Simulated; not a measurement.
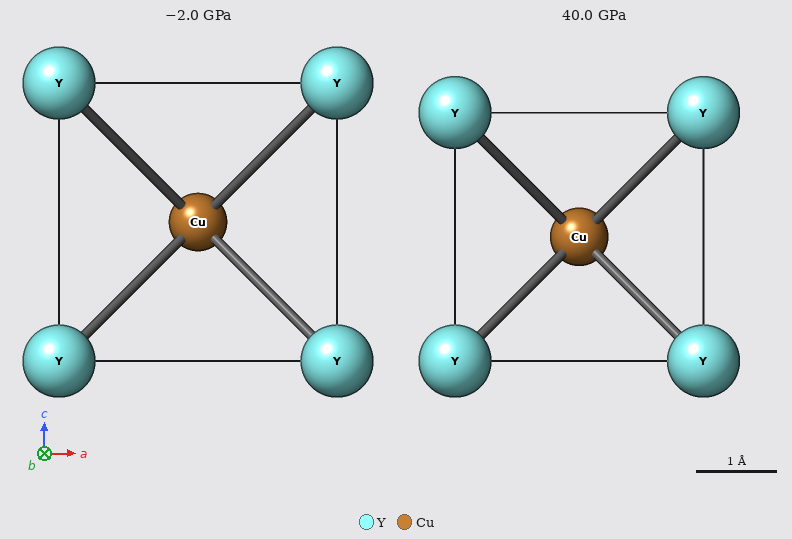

A crystal of YCu (set up in Pm-3m), relaxed (cell and atoms) at several target pressures. The picture shows the first and the last member. Style: ball-and-stick. Shown: the cell of the calculation, along the b axis.

Computed with an electronic-structure code: DFT PBE, scalar-relativistic, plane waves, PAW. (plane-wave cutoff 420 eV; k-point mesh 12 × 12 × 12 at −2.0 to 10.0, 14 × 14 × 14 at 20.0 and 40.0 GPa; occupations gaussian; smearing width 0.1 eV; no spin polarisation; cell and atoms relaxed; force threshold 0.008 eV/Å)

| pressure (GPa) | volume (Å³/atom) | a (Å) |
| --- | --- | --- |
| −2.0 | 21.744 | 3.517 |
| 0.0 | 21.104 | 3.482 |
| 2.0 | ? | ? |
| 5.0 | 19.815 | 3.409 |
| 10.0 | 18.841 | 3.353 |
| 20.0 | 17.405 | 3.265 |
| 40.0 | 15.523 | 3.143 |

**One row is withheld. What does the calculation give there?**

Murnaghan's form V = V₀(1 + B′P/B₀)^(−1/B′), with V₀ = 21.104 Å³ from the row at zero pressure, fits the other rows with B₀ = 71.4 GPa and B′ = 3.60 (largest miss 0.017 Å³). At 2.0 GPa it gives 21.104 × (1 + 3.60 × 2.0/71.4)^(−1/3.60) = 20.548 Å³ per atom. The calculation gives 20.536 Å³/atom (a = 3.450 Å). The estimate is 0.012 Å³/atom too high. From the first member to the last: Y–Y 3.517 → 3.143 Å, Cu–Y 3.045 → 2.722 Å.

The whole series:

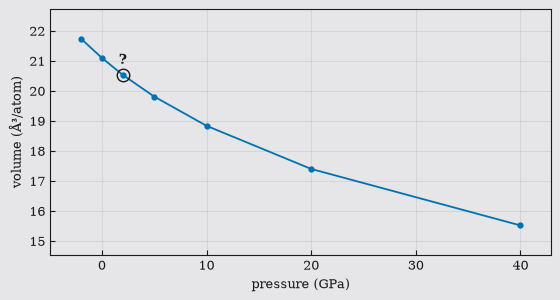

Time and hardware: 7 of the runs behind this (inputs of 2 atoms) took 7.9 to 21 s of wall time each (median 13 s), on 1 to 2 threads of Arm Neoverse V1 (where recorded). Among them: PBE cell relaxation, 7.9 s on 2 threads. Some hosts were shared with other jobs. The program was a development build.
